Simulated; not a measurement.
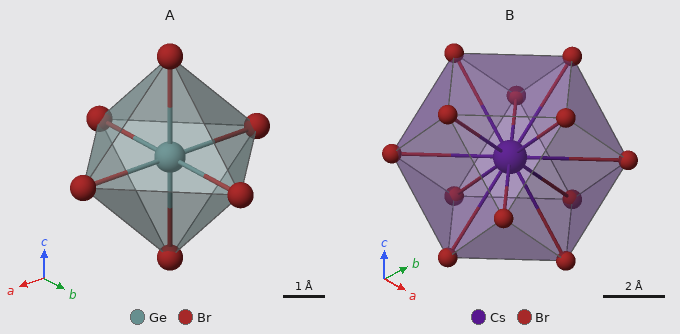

Coordination polyhedra in CsGeBr3 (Pm-3m). The shape measure S (0 to 100) is the computed least-squares distance from an ideal polyhedron; S = 0 means ideal. The structure is a calculation's input; it may be strained or unrelaxed.

### Which coordination does each panel show?

A. GeBr6: an essentially ideal octahedron (coordination number 6, S = 0.00; next best trigonal prism, S = 16.7); mean bond 2.77 Å.
B. CsBr12: an essentially ideal cuboctahedron (coordination number 12, S = 0.00; next best icosahedron, S = 5.3); mean bond 3.91 Å.

Timing: the LDA single point behind this (5 atoms in its input) took 4.2 s on one thread (processor not recorded). The program was a development build.
